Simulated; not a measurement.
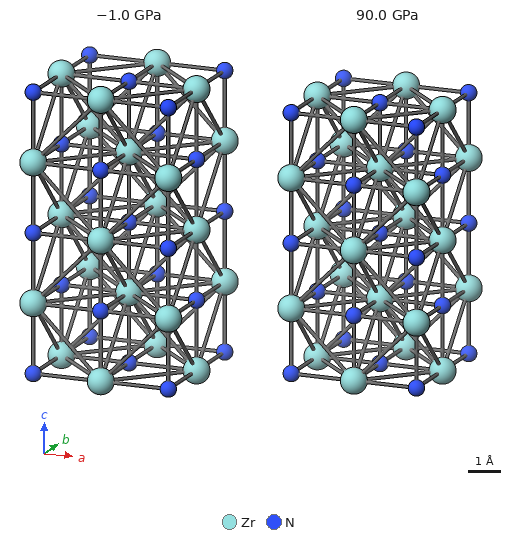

Crystalline ZrN (set up in Fm-3m), relaxed (cell and atoms) at several target pressures. The picture shows the first and the last member. A ball-and-stick model of the conventional cell (4 times the calculation's cell), repeated 1 × 1 × 2 with one cell outlined, seen slightly off an axis. Lengths and directions refer to the drawn axes.

Computed with an electronic-structure code: DFT PBE, scalar-relativistic, plane waves, PAW. Set-up: plane-wave cutoff 420 eV; k-point mesh 16 × 16 × 16; occupations gaussian; smearing width 0.1 eV; no spin polarisation; cell and atoms relaxed; force threshold 0.008 eV/Å.

```
pressure (GPa)  volume (Å³/atom)  a (Å)
          −1.0            12.175  4.601
           0.0            12.124  4.595
           1.0            12.076  4.589
           4.0            11.937  4.571
          12.0            11.605  4.528
          25.0                 ?      ?
          50.0            10.473  4.376
          90.0             9.694  4.264
```

Fill in the missing row.

Murnaghan's form V = V₀(1 + B′P/B₀)^(−1/B′), with V₀ = 12.124 Å³ from the row at zero pressure, fits the other rows with B₀ = 253 GPa and B′ = 3.88 (largest miss 0.003 Å³). At 25.0 GPa it gives 12.124 × (1 + 3.88 × 25.0/253)^(−1/3.88) = 11.151 Å³ per atom. The calculation gives 11.151 Å³/atom (a = 4.468 Å). The estimate is right to the digits shown. From the first member to the last: Zr–Zr 3.253 → 3.015 Å, N–Zr 2.301 → 2.132 Å.

The whole series:

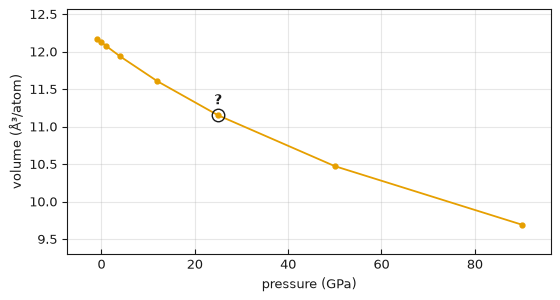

Run times: 8 of the runs behind this (inputs of 2 atoms) took 5 to 14 s of wall time each (median 8.9 s), on one thread of Arm Neoverse V1 or Intel Xeon Platinum 8488C (Sapphire Rapids). Among them: PBE cell relaxation, 14 s. Launch command: `dft run input.yaml --threads 1 --pin off --max-ram 2560MiB --backend cpu --events-out ev --progress --plain --runs-dir out`. The hosts were shared, so the times are rough. The program was a development build.
